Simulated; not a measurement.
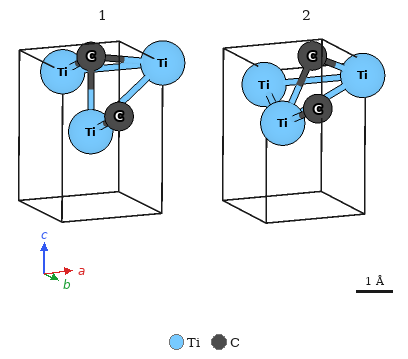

Two geometries of solid TiC (set up in P1), drawn at one scale. One is the start of a relaxation, the other its converged end. Style: ball-and-stick. Shown: the cell of the calculation, from a free direction.

Level of theory: DFT PBE, scalar-relativistic, plane waves, PAW. Set-up: plane-wave cutoff 420 eV; k-point mesh 12 × 12 × 8; occupations gaussian; smearing width 0.15 eV; no spin polarisation; cell and atoms relaxed; force threshold 0.01 eV/Å; at most 80 steps.

Q: Which of the two is the end point?

A: Structure 1 is the relaxed one. Case: all atoms moved at random, sigma 0.25 Å for each component, cell strained at random, sigma 0.01; relaxed back. After 5 accepted moves (6 points after the start) the energy has fallen by 7.506 eV per cell of the calculation. Largest force component: 16 eV/Å at the start, 0.00075 eV/Å at the end. Pressure: 64.16 GPa at the start and −0.05 GPa at the end. At 1 point the geometry stayed and the basis and grid were re-selected for the new cell (energy shift of 0.5 meV per cell of the calculation at most each time). A C atom moves most relative to the cell: 0.53 Å roughly along −a. Largest moves by element: C 0.53 Å, Ti 0.46 Å. The volume changes by −0.9 %, with a 3.025 → 3.064 Å (+1.3 %), b 3.100 → 3.064 Å (−1.1 %), c 4.379 → 4.333 Å (−1.1 %), α 90.7° → 90.0°, β 89.7° → 90.0°, γ 90.4° → 90.0°. Near-neighbour distances that change, for instance: C–Ti 2.877 → 2.166 Å, Ti–Ti 3.762 → 3.064 Å, Ti–Ti 2.399 → 3.064 Å, Ti–Ti 3.687 → 3.064 Å. New near contacts form, among them: C–Ti (2.63 → 2.17 Å), C–Ti (2.73 → 2.17 Å), C–Ti (2.88 → 2.17 Å). Among the angles between lasting bonds that change: Ti–C–Ti 110.8° → 90.0°, Ti–C–Ti 75.4° → 90.0°, Ti–C–Ti 103.5° → 90.0°. The space group (tolerance 0.01 Å) goes from P1 (No. 1) to Fm-3m (No. 225). The run took 2.1 min on 2 threads of Intel(R) Xeon(R) Platinum 8488C (Sapphire Rapids) (shared host), peak memory 0.85 GiB.
